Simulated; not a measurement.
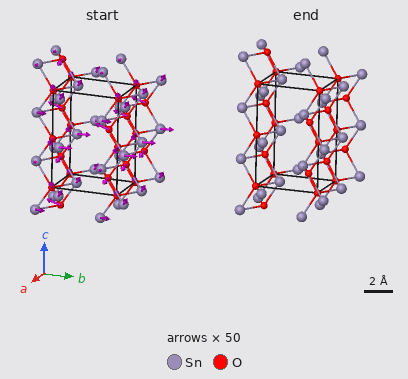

The structure of a crystal of SnO (set up in P1) before (left) and after (right) a relaxation, at one scale. The purple arrows give the displacements (the part carried along by the change of the cell is left out), 50 times their true length.

Style: ball-and-stick. Shown: the cell of the calculation, slightly off an axis.

Case: cell sheared at random, sigma 0.03, atoms nudged by 0.01 Å; relaxed back.

The calculation used an electronic-structure code, DFT PBE+D3(BJ), scalar-relativistic, plane waves, PAW. Set-up: plane-wave cutoff 420 eV; k-point mesh 10 × 8 × 6; occupations gaussian; smearing width 0.15 eV; no spin polarisation; cell and atoms relaxed; force threshold 0.01 eV/Å; at most 80 steps.

Q: What changed between the two?

A: An O atom moves most relative to the cell: 0.023 Å roughly along [0 −3 1]. By element the largest moves are O 0.023 Å, Sn 0.021 Å. The volume changes by +0.3 %, with a 3.864 → 3.854 Å (−0.3 %), b 5.022 → 4.759 Å (−5.2 %), c 7.206 → 7.639 Å (+6.0 %), α 91.6° → 90.0°, β 92.7° → 90.0°, γ 89.5° → 90.0°. Among the contacts that change: O–Sn 2.134 → 2.238 Å, O–Sn 2.164 → 2.238 Å, O–Sn 2.307 → 2.244 Å, O–Sn 2.283 → 2.244 Å. Bond angles that change, for instance: O–Sn–O 110.2° → 117.1°, Sn–O–Sn 110.6° → 117.1°, O–Sn–O 68.9° → 74.5°. Within 0.06 Å the space group is P-1 at the start and P4/nmm at the end; at a tighter tolerance it can be lower. The energy falls by 41.3 meV per atom in 6 accepted moves (9 points after the start). The largest force component goes from 0.63 to 0.00097 eV/Å. The pressure goes from 2.06 to 0.00 GPa. At 3 points the geometry stayed and the basis and grid were re-selected for the new cell (energy shift of 2.3 meV per atom at most each time).

Run time: the PBE+D3(BJ) cell relaxation behind this (8 atoms in its input) took 4.8 min of wall time on 2 threads of AMD EPYC 9R45 (Zen 5), with a peak memory of 1.3 GiB. Command: `dft run input.yaml --threads 2 --pin off --max-ram 5120MiB --backend cpu --events-out ev --progress --plain --runs-dir out`. The host was shared with other jobs. The program was a development build.
